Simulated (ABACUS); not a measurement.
Electronic-structure run of Rh

Rh (Fm-3m, 1 atom in the cell), computed with Kohn-Sham DFT of a periodic cell, BLYP, SG15 ONCV 1.2 PBE, no spin polarisation (ABACUS 3.10.1).

The structure derives from an entry of the Crystallography Open Database. It belongs to a series of runs on one base structure; here: bands on the converged density.

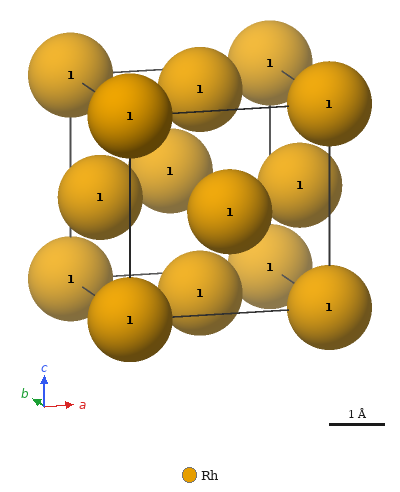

**Figure 1.** The structure (spheres-only view of the cell 4 times as large as that of the calculation, set on its symmetry axes, seen slightly off an axis; atoms are numbered from 1 in the order of the input).

**The input**
```
INPUT_PARAMETERS
suffix              Rh
calculation         nscf
basis_type          lcao
pseudo_dir          ./
orbital_dir         ./
symmetry            -1
dft_functional      GGA_X_B88+GGA_C_LYP
ecutwfc             100.0
pseudo_rcut         10
nspin               1
nbands              19
ks_solver           genelpa
smearing_method     fd
smearing_sigma      0.00367493
scf_thr             1e-07
scf_nmax            100
mixing_type         broyden
mixing_beta         0.7
init_chg            file
out_band            1
```

**File STRU**
```
ATOMIC_SPECIES
Rh 102.9055 Rh_ONCV_PBE-1.2.upf

NUMERICAL_ORBITAL
Rh_confined-atom_7au_3s2p2d1f.orb

LATTICE_CONSTANT
1.8897261246

LATTICE_VECTORS
-1.8978500000 0.0000000000 1.8978500000
0.0000000000 1.8978500000 1.8978500000
-1.8978500000 1.8978500000 0.0000000000

ATOMIC_POSITIONS
Direct

Rh
0.0
1
0.0000000000 0.0000000000 0.0000000000 1 1 1
```

**File KPT**
```
K_POINTS
12
Line
0.00000000 0.00000000 0.00000000 10 // G
0.50000000 0.00000000 0.50000000 10 // X
0.50000000 0.25000000 0.75000000 10 // W
0.37500000 0.37500000 0.75000000 10 // K
0.00000000 0.00000000 0.00000000 10 // G
0.50000000 0.50000000 0.50000000 10 // L
0.62500000 0.25000000 0.62500000 10 // U
0.50000000 0.25000000 0.75000000 10 // W
0.50000000 0.50000000 0.50000000 10 // L
0.37500000 0.37500000 0.75000000 1 // K
0.62500000 0.25000000 0.62500000 10 // U
0.50000000 0.00000000 0.50000000 1 // X
```

Hardware: 4 threads of Intel Xeon (Granite Rapids), 16 GiB of memory available, shared host.

Launch command:
```bash
OMP_NUM_THREADS=1 mpirun -np 4 abacus > log
```

**Log**
```
ABACUS v3.10.1

               Atomic-orbital Based Ab-initio Computation at UStc

 ------------------------------------------------------------------------------------

 READING GENERAL INFORMATION
                           global_out_dir = OUT.Rh/
                           global_in_card = INPUT
                               pseudo_dir = ./
                              orbital_dir = ./
                                    DSIZE = 4
                                    GSIZE = 1

 READING UNITCELL INFORMATION
                                    ntype = 1
                  lattice constant (Bohr) = 1.88973
              lattice constant (Angstrom) = 1

 READING ATOM TYPE 1
                               atom label = Rh
                      L=0, number of zeta = 3
                      L=1, number of zeta = 2
                      L=2, number of zeta = 2
                      L=3, number of zeta = 1
             number of atom for this type = 1

                        TOTAL ATOM NUMBER = 1
DIRECT COORDINATES
    atom                   x                   y                   z     mag                  vx                  vy                  vz
taud_Rh1            0.0000000000        0.0000000000        0.0000000000  0.0000        0.0000000000        0.0000000000        0.0000000000

                          Volume (Bohr^3) = 92.2597
                             Volume (A^3) = 13.6715

 Lattice vectors: (Cartesian coordinate: in unit of a_0)
             -1.89785                  +0            +1.89785
                   +0            +1.89785            +1.89785
             -1.89785            +1.89785                  +0
 Reciprocal vectors: (Cartesian coordinate: in unit of 2 pi/a_0)
            -0.263456           -0.263456           +0.263456
            +0.263456           +0.263456           +0.263456
            -0.263456           +0.263456           -0.263456
 The esolver type has been set to : ksdft_lcao

                PAO radial cut off (Bohr) = 10

 Read in pseudopotential file is Rh_ONCV_PBE-1.2.upf
                     pseudopotential type = NC
          exchange-correlation functional = PBE
                 nonlocal core correction = 0
                        valence electrons = 17
                                     lmax = 2
                           number of zeta = 0
                     number of projectors = 6
                           L of projector = 0
                           L of projector = 0
                           L of projector = 1
                           L of projector = 1
                           L of projector = 2
                           L of projector = 2
 XC functional updated to : GGA_X_B88+GGA_C_LYP
          exchange-correlation functional = GGA_X_B88+GGA_C_LYP
     initial pseudo atomic orbital number = 0

 SETUP THE ELECTRONS NUMBER
            electron number of element Rh = 17
      total electron number of element Rh = 17
            AUTOSET number of electrons:  = 17
                           occupied bands = 9
                                   NLOCAL = 26
                                   NBANDS = 19
                                   NBANDS = 19
                                   NLOCAL = 26

%%%%%%%%%%%%%%%%%%%%%%%%%%%%%%%%%%%%%%%%%%%%%%%%%%%%%%%%%%%%%%%%%%%%%%%%%%%%%%%%%%%%%%%%%%%%%%%%%%%%%%%%%%
 Warning: the number of valence electrons in pseudopotential > 9 for Rh: [Kr] 4d8 5s1
 Pseudopotentials with additional electrons can yield (more) accurate outcomes, but may be less efficient.
 If you're confident that your chosen pseudopotential is appropriate, you can safely ignore this warning.
%%%%%%%%%%%%%%%%%%%%%%%%%%%%%%%%%%%%%%%%%%%%%%%%%%%%%%%%%%%%%%%%%%%%%%%%%%%%%%%%%%%%%%%%%%%%%%%%%%%%%%%%%%

 SETUP THE PLANE WAVE BASIS
 energy cutoff for charge/potential (unit:Ry) = 400
            fft grid for charge/potential = [ 36, 36, 36 ]
                        fft grid division = [ 3, 3, 3 ]
        big fft grid for charge/potential = [ 12, 12, 12 ]
                                     nbxx = 432
                                     nrxx = 11664

 SETUP PLANE WAVES FOR CHARGE/POTENTIAL
                    number of plane waves = 12387
                         number of sticks = 703

 PARALLEL PW FOR CHARGE/POTENTIAL
     PROC   COLUMNS(POT)             PW
        1            176           3097
        2            176           3098
        3            176           3097
        4            175           3095
 --------------- sum -------------------
        4            703          12387
                            number of |g| = 172
                                  max |g| = 36.0927
                                  min |g| = 0.208227

----------- Double Check Mixing Parameters Begin ------------
mixing_type: broyden
mixing_beta: 0.7
mixing_gg0: 1
mixing_gg0_min: 0.1
mixing_ndim: 8
----------- Double Check Mixing Parameters End ------------

 SETUP K-POINTS
                                    nspin = 1
                                   nkstot = 102
K-POINTS DIRECT COORDINATES
 KPOINTS    DIRECT_X    DIRECT_Y    DIRECT_Z  WEIGHT
       1  0.00000000  0.00000000  0.00000000  1.0000
       2  0.05000000  0.00000000  0.05000000  1.0000
       3  0.10000000  0.00000000  0.10000000  1.0000
       4  0.15000000  0.00000000  0.15000000  1.0000
       5  0.20000000  0.00000000  0.20000000  1.0000
       6  0.25000000  0.00000000  0.25000000  1.0000
       7  0.30000000  0.00000000  0.30000000  1.0000
       8  0.35000000  0.00000000  0.35000000  1.0000
       9  0.40000000  0.00000000  0.40000000  1.0000
      10  0.45000000  0.00000000  0.45000000  1.0000
      11  0.50000000  0.00000000  0.50000000  1.0000
      12  0.50000000  0.02500000  0.52500000  1.0000
      13  0.50000000  0.05000000  0.55000000  1.0000
      14  0.50000000  0.07500000  0.57500000  1.0000
      15  0.50000000  0.10000000  0.60000000  1.0000
      16  0.50000000  0.12500000  0.62500000  1.0000
      17  0.50000000  0.15000000  0.65000000  1.0000
      18  0.50000000  0.17500000  0.67500000  1.0000
      19  0.50000000  0.20000000  0.70000000  1.0000
      20  0.50000000  0.22500000  0.72500000  1.0000
      21  0.50000000  0.25000000  0.75000000  1.0000
      22  0.48750000  0.26250000  0.75000000  1.0000
      23  0.47500000  0.27500000  0.75000000  1.0000
      24  0.46250000  0.28750000  0.75000000  1.0000
      25  0.45000000  0.30000000  0.75000000  1.0000
      26  0.43750000  0.31250000  0.75000000  1.0000
      27  0.42500000  0.32500000  0.75000000  1.0000
      28  0.41250000  0.33750000  0.75000000  1.0000
      29  0.40000000  0.35000000  0.75000000  1.0000
      30  0.38750000  0.36250000  0.75000000  1.0000
[... 72 further k points ...]

           k-point number in this process = 102
       minimum distributed K point number = 102

[... K-POINTS CARTESIAN COORDINATES: 102 rows ...]

[... K-POINTS DIRECT COORDINATES: 102 rows ...]

 SETUP PLANE WAVES FOR WAVE FUNCTIONS
     energy cutoff for wavefunc (unit:Ry) = 100
              fft grid for wave functions = [ 36, 36, 36 ]
                    number of plane waves = 2085
                         number of sticks = 211

 PARALLEL PW FOR WAVE FUNCTIONS
     PROC   COLUMNS(POT)             PW
        1             52            520
        2             53            521
        3             53            522
        4             53            522
 --------------- sum -------------------
        4            211           2085

 SET NONLOCAL PSEUDOPOTENTIAL PROJECTORS
 max number of nonlocal projetors among all species is 6

 -------------------------------------------
 NONSELF-CONSISTENT
 -------------------------------------------

 SETUP SEARCHING RADIUS FOR PROGRAM TO SEARCH ADJACENT ATOMS
                  longest orb rcut (Bohr) = 7
   longest nonlocal projector rcut (Bohr) = 2.64
                     search radius (Bohr) = 19.3
              searching radius is (Bohr)) = 19.3
         searching radius unit is (Bohr)) = 1.89
                         PeriodicBoundary = 1
                        Radius(unit:lat0) = 10.2
                                   glayer = [ 6, 6, 6 ]
                             glayer_minus = [ 5, 5, 5 ]

Find the coordinate range of the input atom(unit:lat0).
                                  min_tau = [ -19, -19, -19 ]
                                  max_tau = [ 19, 19, 19 ]
                                BoxNumber = [ 11, 11, 11 ]

 SETUP EXTENDED REAL SPACE GRID FOR GRID INTEGRATION
                          real space grid = [ 36, 36, 36 ]
                 big cell numbers in grid = [ 12, 12, 12 ]
             meshcell numbers in big cell = [ 3, 3, 3 ]
                        extended fft grid = [ 21, 21, 21 ]
                dimension of extened grid = [ 55, 55, 55 ]
                            UnitCellTotal = 125
              Atom number in sub-FFT-grid = 1
    Local orbitals number in sub-FFT-grid = 26
                                ParaV.nnr = 42081
                                 init_chg = file
 try to read charge from file
 Read in the charge density: OUT.Rh//Rh-CHARGE-DENSITY.restart

 LCAO ALGORITHM --------------- ION=   1  ELEC=   1--------------------------------
[... levels at 102 k points of this process ...]

 Density error is 0.00000000000
----------------------------------------------------------
     Energy           Rydberg                 eV
----------------------------------------------------------
 E_KohnSham     -216.7791796445      -2949.4320509313
 E_KS(sigma->0) -216.7782038461      -2949.4187745131
 E_Harris       -216.7791796445      -2949.4320509313
 E_band         -4.3172765799        -58.7395613292
 E_one_elec     -44.6302467678       -607.2256591882
 E_Hartree      34.3428648438        467.2586475200
 E_xc           -21.7615726397       -296.0813853405
 E_Ewald        -184.7282734841      -2513.3571010861
 E_entropy(-TS) -0.0019515968        -0.0265528365
 E_descf        0.0000000000         0.0000000000
 E_exx          0.0000000000         0.0000000000
 E_Fermi        1.7885878428         24.3349860350
----------------------------------------------------------

 charge density convergence is achieved
 final etot is -2949.4320509 eV
 EFERMI = 24.334986035 eV

 STATE ENERGY(eV) AND OCCUPATIONS    NSPIN == 1
 1/102 kpoint (Cartesian) = 0.0000 0.0000 0.0000 (367 pws)
       1       -54.8611      0.0196078
       2       -22.4986      0.0196078
       3       -22.4986      0.0196078
       4       -22.4986      0.0196078
       5        16.1605      0.0196078
       6        20.8180      0.0196078
       7        20.8180      0.0196078
       8        20.8180      0.0196078
       9        22.9008      0.0196078
      10        22.9008      0.0196078
      11        40.7720        0.00000
      12        46.2908        0.00000
      13        46.2908        0.00000
      14        46.2908        0.00000
      15        53.6124        0.00000
      16        59.3682        0.00000
      17        59.3682        0.00000
      18        59.3682        0.00000
      19        63.6200        0.00000

 2/102 kpoint (Cartesian) = -0.026346 0.0000 0.0000 (378 pws)
       1       -54.8574      0.0196078
       2       -22.5168      0.0196078
       3       -22.5053      0.0196078
       4       -22.5053      0.0196078
       5        16.2962      0.0196078
       6        20.7289      0.0196078
       7        20.8872      0.0196078
       8        20.8872      0.0196078
       9        22.8045      0.0196078
      10        22.9336      0.0196078
      11        40.9718        0.00000
      12        45.8486        0.00000
      13        46.3004        0.00000
      14        46.3004        0.00000
      15        54.7383        0.00000
      16        57.9511        0.00000
      17        57.9511        0.00000
      18        59.4727        0.00000
      19        62.3455        0.00000

 3/102 kpoint (Cartesian) = -0.052691 0.0000 0.0000 (379 pws)
       1       -54.8465      0.0196078
       2       -22.5694      0.0196078
       3       -22.5250      0.0196078
       4       -22.5250      0.0196078
       5        16.6897      0.0196078
       6        20.4783      0.0196078
       7        21.0931      0.0196078
       8        21.0931      0.0196078
       9        22.5397      0.0196078
      10        23.0302      0.0196078
      11        41.5446        0.00000
      12        44.9911        0.00000
      13        46.2286        0.00000
      14        46.2286        0.00000
      15        55.9231        0.00000
      16        55.9231        0.00000
      17        57.6232        0.00000
      18        59.6581        0.00000
      19        59.7902        0.00000

 4/102 kpoint (Cartesian) = -0.079037 0.0000 0.0000 (380 pws)
       1       -54.8295      0.0196078
       2       -22.6503      0.0196078
       3       -22.5555      0.0196078
       4       -22.5555      0.0196078
       5        17.2900      0.0196078
       6        20.1085      0.0196078
       7        21.4302      0.0196078
       8        21.4302      0.0196078
       9        22.1866      0.0196078
      10        23.1844      0.0196078
      11        42.4176        0.00000
      12        44.2146        0.00000
      13        45.7815        0.00000
      14        45.7815        0.00000
      15        54.6564        0.00000
      16        54.6564        0.00000
      17        55.7893        0.00000
      18        60.3360        0.00000
      19        63.7595        0.00000

 5/102 kpoint (Cartesian) = -0.10538 0.0000 0.0000 (380 pws)
       1       -54.8081      0.0196078
       2       -22.7506      0.0196078
       3       -22.5938      0.0196078
       4       -22.5938      0.0196078
       5        17.9671      0.0196078
       6        19.6734      0.0196078
       7        21.8875      0.0196078
       8        21.8875      0.0196078
       9        21.9159      0.0196078
      10        23.3852      0.0196078
      11        43.4858        0.00000
      12        43.6285        0.00000
      13        44.7109        0.00000
      14        44.7109        0.00000
      15        52.6534        0.00000
      16        54.6052        0.00000
      17        54.6052        0.00000
      18        61.1384        0.00000
      19        64.1223        0.00000

 6/102 kpoint (Cartesian) = -0.13173 0.0000 0.0000 (396 pws)
       1       -54.7843      0.0196078
       2       -22.8597      0.0196078
       3       -22.6362      0.0196078
       4       -22.6362      0.0196078
       5        18.4421      0.0196078
       6        19.2251      0.0196078
       7        22.0472      0.0196078
       8        22.4462      0.0196078
       9        22.4462      0.0196078
      10        23.6161      0.0196078
      11        43.0712        0.00000
      12        43.1776        0.00000
      13        43.1776        0.00000
      14        44.6276        0.00000
      15        49.9944        0.00000
      16        55.6863        0.00000
      17        55.6863        0.00000
      18        61.6784        0.00000
      19        62.2289        0.00000

[... levels at 96 further k points ...]

 --------------------------------------------
 !FINAL_ETOT_IS -2949.432050931288 eV
 --------------------------------------------

 Output bands in file: OUT.Rh/BANDS_1.dat
```

**Standard output**
```
ABACUS v3.10.1

               Atomic-orbital Based Ab-initio Computation at UStc

 dft_functional readin is: GGA_X_B88+GGA_C_LYP
 dft_functional in pseudopot file is: PBE
 Please make sure this is what you need

%%%%%%%%%%%%%%%%%%%%%%%%%%%%%%%%%%%%%%%%%%%%%%%%%%%%%%%%%%%%%%%%%%%%%%%%%%%%%%%%%%%%%%%%%%%%%%%%%%%%%%%%%
 Warning: the number of valence electrons in pseudopotential > 9 for Rh: [Kr] 4d8 5s1
 Pseudopotentials with additional electrons can yield (more) accurate outcomes, but may be less efficient.
 If you're confident that your chosen pseudopotential is appropriate, you can safely ignore this warning.
%%%%%%%%%%%%%%%%%%%%%%%%%%%%%%%%%%%%%%%%%%%%%%%%%%%%%%%%%%%%%%%%%%%%%%%%%%%%%%%%%%%%%%%%%%%%%%%%%%%%%%%%%

 UNIFORM GRID DIM        : 36 * 36 * 36
 UNIFORM GRID DIM(BIG)   : 12 * 12 * 12
func,idGGA_X_B88 106
func,idGGA_C_LYP 131
 ---------------------------------------------------------
 ---------------------------------------------------------
 SPIN    KPOINTS         PROCESSORS  THREADS     NBASE
 1       102             4           4           26
 ---------------------------------------------------------
 Use Systematically Improvable Atomic bases
 ---------------------------------------------------------
 ELEMENT ORBITALS        NBASE       NATOM       XC
 Rh      3s2p2d1f-7au    26          1
 ---------------------------------------------------------
 Initial plane wave basis and FFT box
 ---------------------------------------------------------
 -------------------------------------------
 NONSELF-CONSISTENT :
 -------------------------------------------
 START CHARGE      : file
 ITER       ETOT/eV          EDIFF/eV         DRHO     TIME/s
 GE1     -2.94943205e+03   0.00000000e+00   0.0000e+00   0.25
```

**Results in brief**

| quantity | value |
| --- | --- |
| outcome | converged |
| space group (tolerance 0.01 Å) | Fm-3m (225) |
| electrons treated | 17 |
| Fermi energy of the self-consistent step | 23.895 eV |
| wall time | 0.6 s (CPU time 1.9 s) |
| peak memory | 0.36 GiB |

**Remarks**

Points of doubt noted for this run: home made orbitals.
